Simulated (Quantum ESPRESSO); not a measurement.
# A series of single points on C

System: C (P6₃/mmc, 12 atoms in the cell).
Method: Kohn-Sham DFT of a periodic cell, LDA, GBRV 1.5 LDA, no spin polarisation (Quantum ESPRESSO 7.5).

The 7 runs differ only in the geometry, by an even scaling of the cell at fixed fractional positions. The structure derives from an entry of the Crystallography Open Database.

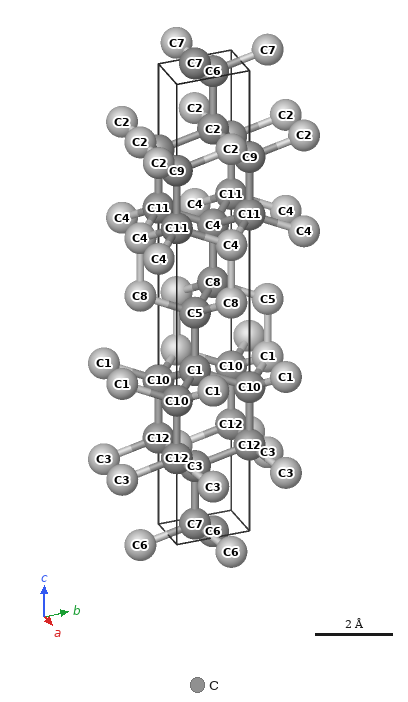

Figure 1. The structure of run 4 (ball-and-stick view of the cell of the calculation, seen slightly off an axis; neighbours outside the cell are drawn fainter; atoms are numbered from 1 in the order of the input). An atom can appear more than once, as a periodic image.

### Input of run 4
```
&CONTROL
  calculation = 'scf'
  prefix = 'pwscf'
  outdir = './tmp'
  pseudo_dir = './pseudo'
  tstress = .true.
  disk_io = 'nowf'
/
&SYSTEM
  ibrav = 0
  nat = 12
  ntyp = 1
  ecutwfc = 45
  ecutrho = 360
  nbnd = 33
  occupations = 'smearing'
  smearing = 'fd'
  degauss = 0.00367493
/
&ELECTRONS
  conv_thr = 2.4d-09
  electron_maxstep = 120
  mixing_beta = 0.5
/
ATOMIC_SPECIES
C     12.0110 c_lda_v1.2.uspp.F.UPF
CELL_PARAMETERS angstrom
   2.5221000000    0.0000000000    0.0000000000
  -1.2610500000    2.1842026709    0.0000000000
   0.0000000000    0.0000000000   12.3557000000
ATOMIC_POSITIONS crystal
C      0.6666666667    0.3333333333    0.3541700000
C      0.3333333333    0.6666666667    0.8541700000
C      0.6666666667    0.3333333333    0.1458300000
C      0.3333333333    0.6666666667    0.6458300000
C      0.6666666667    0.3333333333    0.4791700000
C      0.3333333333    0.6666666667    0.9791700000
C      0.6666666667    0.3333333333    0.0208300000
C      0.3333333333    0.6666666667    0.5208300000
C      0.0000000000    0.0000000000    0.8125000000
C      0.0000000000    0.0000000000    0.3125000000
C      0.0000000000    0.0000000000    0.6875000000
C      0.0000000000    0.0000000000    0.1875000000
K_POINTS automatic
12 12 3 0 0 0
```

Command:
```bash
OMP_NUM_THREADS=1 mpirun -n 2 pw.x -nk 2 -in pw.in > pw.out
```

Run 6 differs from it as follows:
```diff
-   2.5221000000    0.0000000000    0.0000000000
-  -1.2610500000    2.1842026709    0.0000000000
-   0.0000000000    0.0000000000   12.3557000000
+   2.5552893324    0.0000000000    0.0000000000
+  -1.2776446662    2.2129454759    0.0000000000
+   0.0000000000    0.0000000000   12.5182936458
```

### Results, with one run withheld

```csv
run,volume per atom (Å³),"free energy per atom, from the lowest run given (meV)",pressure (GPa),gap on the mesh (eV)
1,5.332,9.14,16.44,4.53
2,5.445,0.99,5.83,4.48
3,5.559,0.00,−3.82,4.42
4,5.672,5.55,−12.59,4.36
5,5.786,17.03,−20.56,4.31
6,5.899,?,?,?
7,6.012,55.73,−34.42,4.20
```

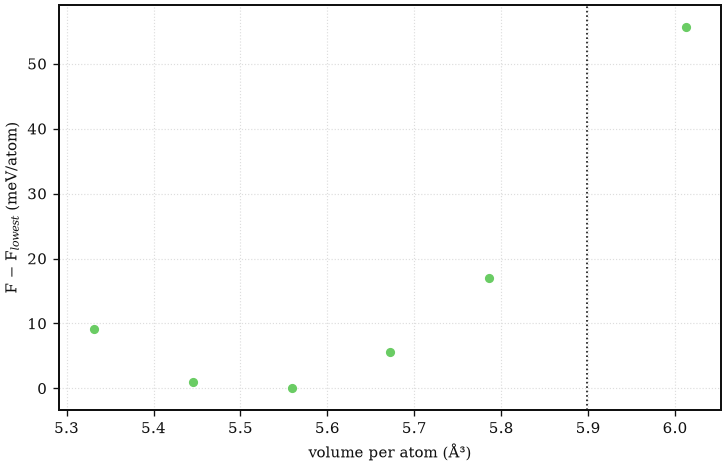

Figure 2. Free energy per atom of the runs given; the dotted line marks run 6.

Fit the runs given and predict run 6.

A cubic polynomial in V^(−2/3) (the Birch–Murnaghan form), fitted to the 6 runs given, misses them by at most 0.04 meV per atom. With x = V^(−2/3) − 0.31609 Å⁻², it reads F = 2.584 − 1456.5 x + 1.768e+05 x² − 1.512e+05 x³ (meV per atom). At run 6 it gives 33.93 meV per atom, and the run itself gives 33.92. The slope of the fit gives a pressure −dF/dV of −27.52 GPa there, and the run prints −27.82 GPa. The two needn't agree exactly: the fit is approximate, and the printed stress carries an error of its own. The fit has its minimum at 5.518 Å³ per atom, where V d²F/dV² gives 463 GPa. Cell shape and fractional positions are held, so this is the stiffness under even scaling; the relaxed bulk modulus wasn't computed. The gap on the mesh goes, without turning, from 4.53 eV in run 1 to 4.20 eV in run 7; run 6 has 4.25 eV. These are gaps of this functional on this mesh, which can miss the band edges; they aren't the measured gap.

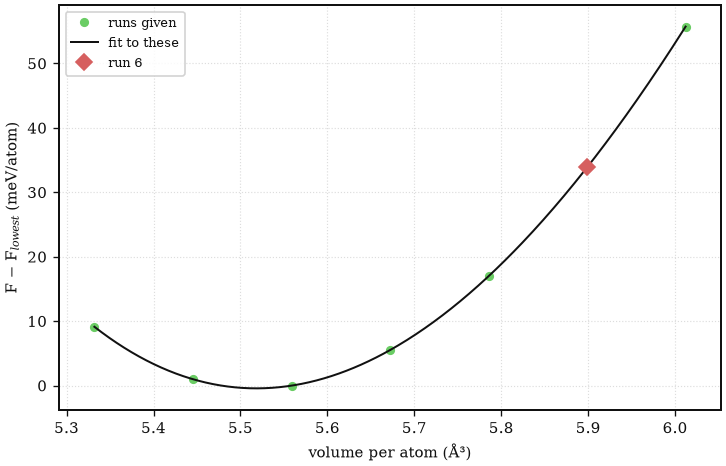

Figure 3. The fit and the withheld run.

### Some lines of the output (run 6)
```
[...]
     unit-cell volume          =     477.6970 (a.u.)^3
     number of k points=    38  Fermi-Dirac smearing, width (Ry)=  0.0037
     total energy              =    -138.31587973 Ry
     total energy              =    -138.29668834 Ry
     total energy              =    -138.30750332 Ry
     total energy              =    -138.30768484 Ry
     total energy              =    -138.30769441 Ry
     total energy              =    -138.30769599 Ry
     total energy              =    -138.30769606 Ry
     the Fermi energy is    15.5941 ev
!    total energy              =    -138.30769606 Ry
     The total energy is F=E-TS. E is the sum of the following terms:
     Computing stress (Cartesian axis) and pressure
          total   stress  (Ry/bohr**3)                   (kbar)     P=     -278.21
```

Time and hardware: 7 timed runs behind this (LDA single point; inputs of 12 atoms) took 14 to 22 s of wall time each (median 18 s), on 2 MPI ranks of Intel Xeon 6975P-C (Granite Rapids). The hosts were shared, so the times are rough.
